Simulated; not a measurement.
Ga15As16C (cell with a defect)

Input file:

```
crystal:
  lattice:
    - [5.6578590329, 5.6578590329, -5.6578590329]
    - [-5.6578590329, -5.6578590329, -5.6578590329]
    - [-5.6578590329, 5.6578590329, 5.6578590329]
  atoms:
    - { symbol: C, position: [0.25, 0.5, 0.25], spin: 0.2 }
    - { symbol: Ga, position: [0.5, 0.25, 0.25] }
    - { symbol: Ga, position: [0.75, 0.0, 0.25] }
    - { symbol: Ga, position: [0.75, 0.5, 0.75] }
    - { symbol: Ga, position: [0.0, 0.5, 0.5] }
    - { symbol: Ga, position: [0.25, 0.25, 0.5] }
    - { symbol: Ga, position: [0.5, 0.0, 0.5] }
    - { symbol: Ga, position: [0.75, 0.75, 0.5] }
    - { symbol: Ga, position: [1.0, 0.75, 0.25] }
    - { symbol: Ga, position: [0.5, 0.5, 0.0] }
    - { symbol: Ga, position: [0.75, 0.25, 0.0] }
    - { symbol: Ga, position: [0.0, 0.25, 0.75] }
    - { symbol: Ga, position: [0.25, 1.0, 0.75] }
    - { symbol: Ga, position: [0.5, 0.75, 0.75] }
    - { symbol: Ga, position: [0.0, 0.0, 0.0] }
    - { symbol: Ga, position: [0.25, 0.75, 0.0] }
    - { symbol: As, position: [0.25, 0.5, 0.0], spin: 0.2 }
    - { symbol: As, position: [0.5, 0.25, 0.0] }
    - { symbol: As, position: [0.75, 0.0, 0.0] }
    - { symbol: As, position: [0.75, 0.5, 0.5] }
    - { symbol: As, position: [0.0, 0.5, 0.25], spin: 0.2 }
    - { symbol: As, position: [0.25, 0.25, 0.25], spin: 0.2 }
    - { symbol: As, position: [0.5, 0.0, 0.25] }
    - { symbol: As, position: [0.75, 0.75, 0.25] }
    - { symbol: As, position: [0.0, 0.75, 0.0] }
    - { symbol: As, position: [0.5, 0.5, 0.75] }
    - { symbol: As, position: [0.75, 0.25, 0.75] }
    - { symbol: As, position: [0.0, 0.25, 0.5] }
    - { symbol: As, position: [0.25, 0.0, 0.5] }
    - { symbol: As, position: [0.5, 0.75, 0.5], spin: 0.2 }
    - { symbol: As, position: [0.0, 0.0, 0.75] }
    - { symbol: As, position: [0.25, 0.75, 0.75] }
  host:
    lattice:
      - [0.0, 2.8289295164, 2.8289295164]
      - [2.8289295164, 0.0, 2.8289295164]
      - [2.8289295164, 2.8289295164, 0.0]
    atoms:
      - { symbol: Ga, position: [0.0, 0.0, 0.0] }
      - { symbol: As, position: [0.25, 0.25, 0.25] }
basis:
  ecutwfc: 420
  xc_grid: 2
kpoints:
  mp_grid: { grid: [2, 2, 2], shift: [0.5, 0.5, 0.5] }
hamiltonian:
  xc: pbesol
scf:
  occupations: { method: gaussian, width: 0.02 }
  lower_state_search: "off"
output:
  forces: true
  stress: false
  eigenvalues: true
  populations: true
  charged_corrections:
    defect_position: [0.25, 0.5, 0.25]
    epsilon: [[16.1865, 0.0, 0.0], [0.0, 16.1865, 0.0], [0.0, 0.0, 16.1865]]
  write_density: true
  write_potential: true
  elf: true
  volumetric_format: npy
magnetization:
  spin_polarized: true
relax:
  adjacent_minimum: "off"
  f_tol: 0.03
  max_steps: 40
```

Launched as:

```sh
dft run input.yaml --threads 8 --pin off --max-ram 16384MiB --backend cpu --events-out ev --progress --plain --runs-dir out
```

The fields are those of the run's last geometry, not of the input's.

Spin-polarised.

The calculation used DFT PBEsol, scalar-relativistic, plane waves, PAW.

In a PAW calculation such maps are meaningful between the atoms, not at the nuclei.

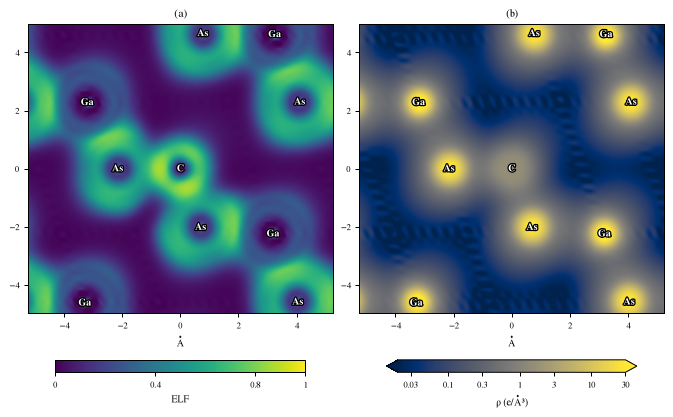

Figure 1. (a) ELF; (b) valence charge density (pseudo) on the (010) plane of the calculation cell.

> Interpret the plot.

- The plane passes through C, Ga and As nuclei.
- As–C (2.14 Å): ρ is about 0.66 e/Å³ halfway; the ELF peaks at about 0.85 between the atoms.
- Ga–As (2.48 Å): ρ is about 0.46 e/Å³ halfway; the ELF peaks at about 0.80 between the atoms.
- The density dies away to nearly zero in the voids.

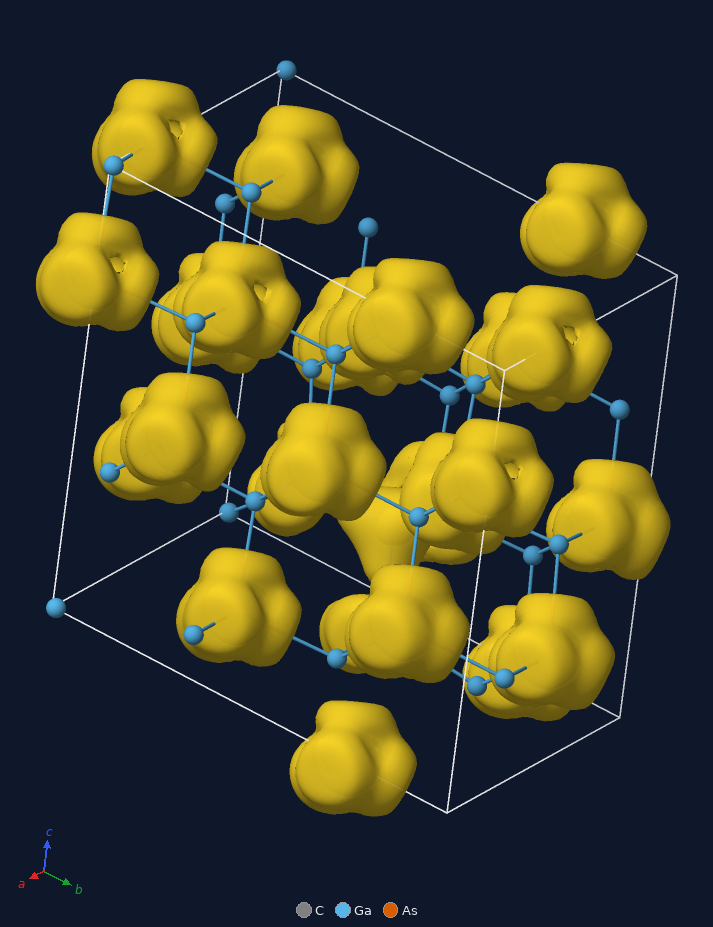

Figure 2. Isosurface of the electron localisation function at 0.6 (yellow), seen slightly off an axis. Core shells and regions of very low density are left out. Sticks mark near contacts.

> Identify the bonds, lone pairs and shells in this picture.

The ELF exceeds this value in 16 regions on As in which the atom's valence shell and bonds are merged and one region on C in which the atom's valence shell and bonds are merged, counted in one cell of 32 atoms. Regions shared between cells count once. Along the contacts the grid gives the following. Ga–As (2.45 Å): the ELF peaks at about 0.80 between the atoms.

> Does the calculation give a band gap?

It has no gap at the Fermi level at this level of theory.

The PBEsol relaxation behind this (32 atoms in its input) took 2.6 min on 8 threads of Arm Neoverse V1, with a peak memory of 3.8 GiB. The machine was shared, so the time is rough. The program was a development build.
